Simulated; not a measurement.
System: a slab cut from Sr₂ZnN₂ (slab content Sr₄Zn₂N₄), space group I4/mmm (No. 139).

Structure:
```yaml
crystal:
  lattice:
    - [-1.90950, 1.90950, 6.34158]
    - [1.90950, -1.90950, 6.34158]
    - [1.90950, 1.90950, -6.34158]
  atoms:
    - { symbol: Sr, position: [0.34151, 0.34151, 0.00000] }
    - { symbol: Sr, position: [0.65849, 0.65849, 0.00000] }
    - { symbol: Zn, position: [0.00000, 0.00000, 0.00000] }
    - { symbol: N, position: [0.14331, 0.14331, 0.00000] }
    - { symbol: N, position: [0.85669, 0.85669, 0.00000] }
```

One of the inputs:
```
crystal:
  lattice:
    - [3.8189972068, 0.0, 0.0]
    - [0.0, 3.8189972068, 0.0]
    - [0.0, 0.0, 25.8655281165]
  atoms:
    - { symbol: "N", position: [0.0, 0.0, 0.2899612166] }
    - { symbol: Sr, position: [0.5, 0.5, 0.2974025003] }
    - { symbol: Sr, position: [0.0, 0.0, 0.3871507062] }
    - { symbol: "N", position: [0.5, 0.5, 0.3945919899] }
    - { symbol: Zn, position: [0.5, 0.5, 0.4648639966] }
    - { symbol: "N", position: [0.5, 0.5, 0.5351360034] }
    - { symbol: Sr, position: [0.0, 0.0, 0.5425772871] }
    - { symbol: Sr, position: [0.5, 0.5, 0.632325493] }
    - { symbol: "N", position: [0.0, 0.0, 0.6397667767] }
    - { symbol: Zn, position: [0.0, 0.0, 0.7100387834] }
basis:
  ecutwfc: 420
kpoints:
  mp_grid: { grid: [7, 7, 1] }
hamiltonian:
  xc: pbesol
scf:
  occupations: { method: gaussian, width: 0.05 }
output:
  forces: true
  eigenvalues: true
relax:
  adjacent_minimum: "off"
  f_tol: 0.02
  max_steps: 60
efield:
  axis: 3
  dipole_correction: true
```

Method: spacing and rumpling of the atomic planes of a slab cut from the relaxed bulk cell along the Miller plane (conventional indices), bottom to top, after all atoms relax, plane waves with PAW datasets, Γ-centred k mesh. Level: PBEsol, no spin polarisation.

space group in which the indices count 139; Miller index h 0; Miller index k 0; Miller index l 1; top plane Zn; bottom plane SrN; planes 6; surface cell (1, 1); slab thickness as cut 10.87 Å; vacuum 15 Å; surface area 14.59 Å²; surface a 3.819 Å; surface b 3.819 Å; surface angle 90 °; slab atoms 10; wave cutoff 420 eV; k mesh 7×7×1; occupations Gaussian; smearing width 0.05 eV; boundary dipole corrected.

What does the calculation give for the spacing change of each pair of planes? The cases: 1–2; 2–3; 3–4; 4–5; 5–6.

The least value, −0.027 Å, is that of 3–4, and the largest, 0.074 Å, that of 1–2.

```csv
pair of planes,spacing change (Å),spacing to next (Å),content of the two planes
1–2,0.074,2.588,SrN and SrN
2–3,0.010,1.924,SrN and Zn
3–4,-0.027,1.887,Zn and SrN
4–5,0.007,2.521,SrN and SrN
5–6,-0.016,1.898,SrN and Zn
```

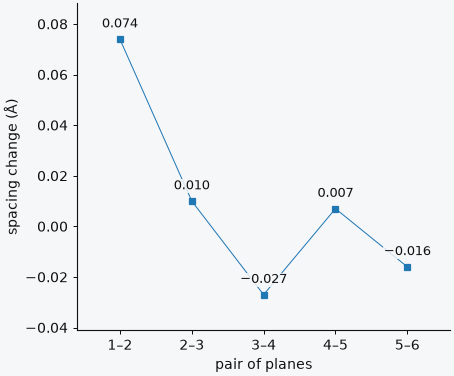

Keep in mind: no spin polarisation, a magnetic state may lie lower; polar or open-shell cut of an insulator, not reconstructed.

Wall times: PBEsol single point (2 runs, 5 to 10 atoms), 59 to 71 s each; PBEsol cell relaxation (5 atoms), 3.2 min; PBEsol relaxation (10 atoms), 5.2 min. They ran on one thread (processor not recorded). Each time covers all that its run computed. The program was a development build.
